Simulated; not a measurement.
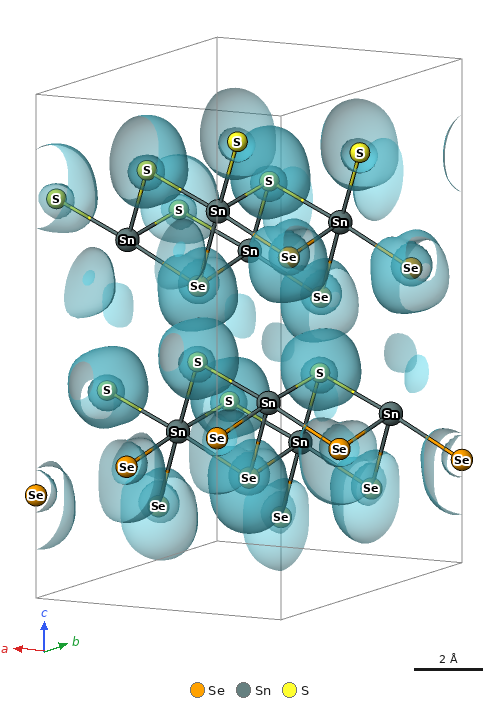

Figure 1: SnSeS (slab). Isosurface of the electron localisation function at 0.7 (cyan), seen at an oblique angle. Core shells and regions of very low density are left out. Sticks mark near contacts.

Theory: DFT PBE+D3(BJ), scalar-relativistic, plane waves, PAW.

Question: What do the ELF domains correspond to?

Answer: The surface consists of two regions wrapped around S (the valence shell of each) and two regions wrapped around Se (the valence shell of each), counted in one cell of 6 atoms. Counts are for one cell; the picture repeats the cell along the surface. Along the contacts the grid gives the following. Sn–S (2.61 Å): the ELF peaks at about 0.85 in the valence shell of S, 0.8 Å from its nucleus, and is about 0.55 at the midpoint. Sn–Se (2.70 Å): the ELF is about 0.60 at the midpoint.

Question: Metal or insulator at this level of theory?

Answer: It is gapped, with a Kohn–Sham gap of 0.63 eV on the k-point mesh, an upper bound to the gap of this method.

Cost: the PBE+D3(BJ) relaxation behind this (6 atoms in its input) took 49 s of wall time on 4 threads of Intel Xeon 6975P-C (Granite Rapids), with a peak memory of 0.99 GiB. The host was shared with other jobs. The program was a development build.
